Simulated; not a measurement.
```
Sb
1.0
     6.86590    0.00000    0.00000
     0.00000    6.86590    0.00000
     0.00000    0.00000    6.86590
Sb
8
Direct
  0.50000 0.00000 0.00000
  0.00000 0.50000 0.00000
  0.00000 0.00000 0.50000
  0.50000 0.50000 0.50000
  0.75000 0.25000 0.25000
  0.25000 0.75000 0.25000
  0.25000 0.25000 0.75000
  0.75000 0.75000 0.75000
```

Space group Fd-3m.

These are results of DFT PBEsol, scalar-relativistic, plane waves, PAW, not measurements.

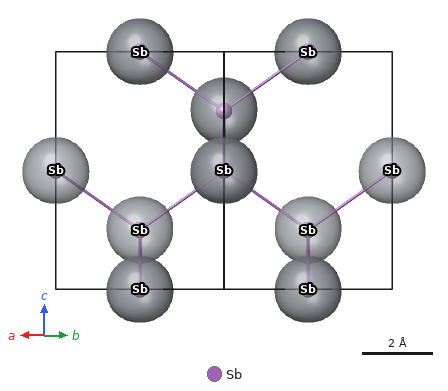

Sb. Isosurface of the valence electron density at 0.6 e/Å³ (grey), seen along [110]. Sticks mark near contacts.

Core electrons are frozen (PAW), and the valence fields are smoothed inside the atomic spheres.

**What does this surface tell about the bonding?**

At this value the density breaks into separate islands; it holds about 70 % of the electrons treated as valence (semicore included). It bridges none of the near contacts. It is pinched off along the sampled Sb–Sb (2.97 Å) contacts. On the grid the lowest density along these lines, outside the cores, is 0.31 e/Å³ (Sb–Sb, 2.97 Å).

**Does the calculation make it a metal, or give it a gap?**

It has no gap at the Fermi level in this calculation.

Time and hardware: the PBEsol cell relaxation behind this (2 atoms in its input) took 46 s (wall time) on one thread of Arm Neoverse N1, with a peak memory of 0.4 GiB. The command was `dft run input.yaml --threads 1 --pin off --max-ram 2560MiB --backend cpu --events-out ev --progress --plain --runs-dir out`. The host was shared, so the time is rough. The program was a development build.
